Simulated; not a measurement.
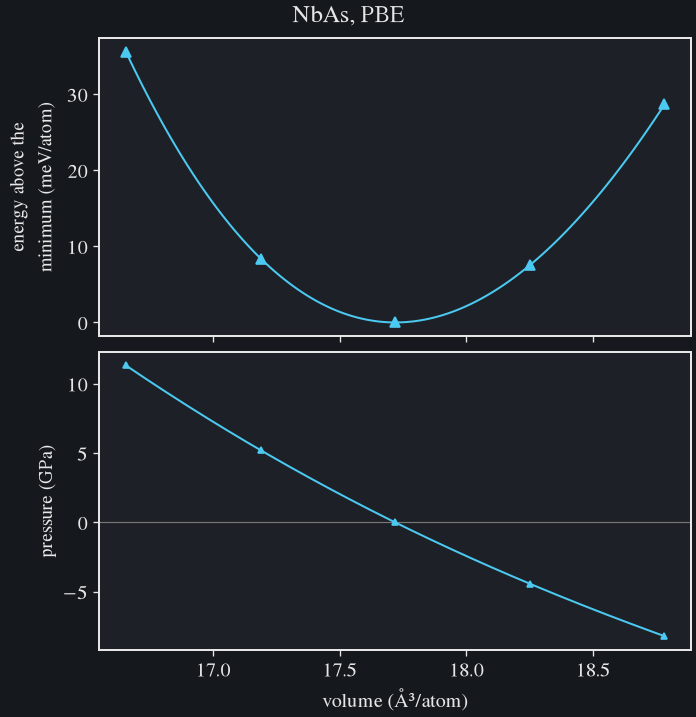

The plot gives the computed energy above the minimum and pressure against volume for NbAs, space group I4_1md (No. 109).

Cell as given: a = 6.367 Å, b = 6.367 Å, c = 6.367 Å, α = 148.34°, β = 148.34°, γ = 45.38°; 4 atoms.

Method: third-order Birch-Murnaghan fit to density functional energies at scaled volumes of the given relaxed cell, shape and atoms relaxed at each volume (as far as symmetry leaves them free); energies count from the fitted minimum; plane waves with PAW datasets, Γ-centred k mesh. Level: PBE, no spin polarisation.

| setting | value |
| --- | --- |
| wave cutoff | 420 eV |
| k mesh | 18×18×18 |
| occupations | Gaussian |
| smearing width | 0.1 eV |

**Give the fitted equation-of-state parameters.**

A third-order Birch–Murnaghan fit gives V0 = 17.72 Å³/atom, B0 = 160 GPa and B′ = 4.3.

**What does the pressure do across the range?**

It falls from 11.33 GPa at volume 16.656 Å³/atom to −8.21 GPa at 18.782 Å³/atom, and changes sign near 17.72 Å³/atom.

The computed values:

```
volume (Å³/atom)  energy above the minimum (meV/atom)  pressure (GPa)
          16.656                                 35.6           11.33
          17.188                                  8.4            5.21
          17.719                                  0.0            0.00
          18.251                                  7.5           -4.43
          18.782                                 28.7           -8.21
```

Wall times with 4 atoms in the input, where recorded: PBE fixed-volume relaxation (4 runs), 3.2 to 3.8 min each on one thread of Intel Xeon 6975P-C (Granite Rapids); PBE cell relaxation, 12 min on one thread of Arm Neoverse V1. Launch command: `dft run input.yaml --threads 1 --pin off --max-ram 2560MiB --backend cpu --events-out ev --progress --plain --runs-dir out`. This isn't a like-for-like benchmark. The hosts were shared, so the times are rough. The program was a development build.
